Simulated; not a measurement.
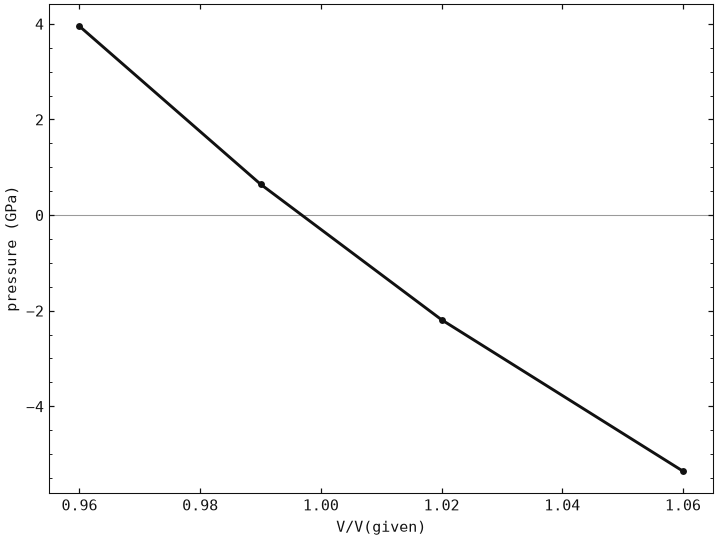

The plot gives the computed pressure against V/V(given).

Computed with an electronic-structure code: periodic Kohn-Sham DFT of a crystal at fixed atoms, scaled to the stated factor times the given cell; pressure positive in compression. Level: PBEsol.

Question: For which of these solids was it computed?
A. ZrS₂, P-3m1 (No. 164), 22.3 Å³/atom
B. CuI, P6_3mc (No. 186), 28.5 Å³/atom
C. AgCl, Cmcm (No. 63), 20.4 Å³/atom

Answer: A, ZrS₂: pressure from −5.357 GPa to 3.949 GPa. The others give: AgCl, pressure from −5.179 GPa to −0.734 GPa; CuI, pressure from −4.720 GPa to −1.769 GPa.

For AgCl, limits of the calculation: field gradient without spin-orbit coupling on heavy atoms; small gap, it may come from the mesh; the volumes run don't bracket the minimum of the energy, so any equilibrium value is extrapolated; the atomic fractions, and in a volume scan the shape, are frozen while scaling, which makes layered, chain and framework solids too stiff.

For CuI, limits of the calculation: field gradient without spin-orbit coupling on heavy atoms; no spin-orbit coupling on heavy atoms; the volumes run don't bracket the minimum of the energy, so any equilibrium value is extrapolated; the atomic fractions, and in a volume scan the shape, are frozen while scaling, which makes layered, chain and framework solids too stiff.

For ZrS₂, limits of the calculation: the atomic fractions, and in a volume scan the shape, are frozen while scaling, which makes layered, chain and framework solids too stiff.

Run times: 13 timed runs behind this (inputs of 3 to 4 atoms) took 6.6 to 97 s of wall time each (median 32 s), on one thread of Arm Neoverse V1 or Arm Neoverse V2. Launch command of the longest: `dft run input.yaml --threads 1 --pin off --max-ram 6144MiB --backend cpu --events-out ev --progress --plain --runs-dir out`. The hosts were shared, so the times are rough. The program was a development build.
